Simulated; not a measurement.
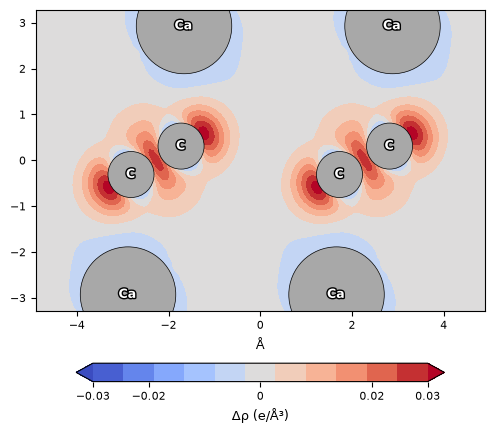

CaC2. Difference of the valence pseudo-densities of two functionals at the same geometry, on the (011̄) plane of the calculation cell: HSE06 less PBEsol.

Space group R-3m; a cell that goes back to a database of computed crystals (as listed there, or changed since), not necessarily the ambient phase.

Both computed with an electronic-structure code (plane waves, PAW), on the same k-point mesh. Grey discs cover the atomic cores.

```yaml
crystal:
  lattice:
    - [1.94440, 1.12260, 3.95387]
    - [-1.94440, 1.12260, 3.95387]
    - [0.00000, -2.24520, 3.95387]
  atoms:
    - { symbol: Ca, position: [0.00000, 0.00000, 0.00000] }
    - { symbol: C, position: [0.44708, 0.44708, 0.44708] }
    - { symbol: C, position: [0.55292, 0.55292, 0.55291] }
```

**What does the difference map show?**

Against PBEsol, HSE06 gives less density around Ca (−0.005 e/Å³ on average at 1.2 Å from the nucleus), more density around C (+0.010 e/Å³ on average at 0.8 Å from the nucleus) and a change of +0.027 e/Å³ at the midpoint of C–C.

Timing: of two timed runs behind this (inputs of 3 atoms), the shorter needed 2 s of wall time and the longer 21 s, on 2 threads of Arm Neoverse V1. The hosts were shared, so the times are rough. The program was a development build.
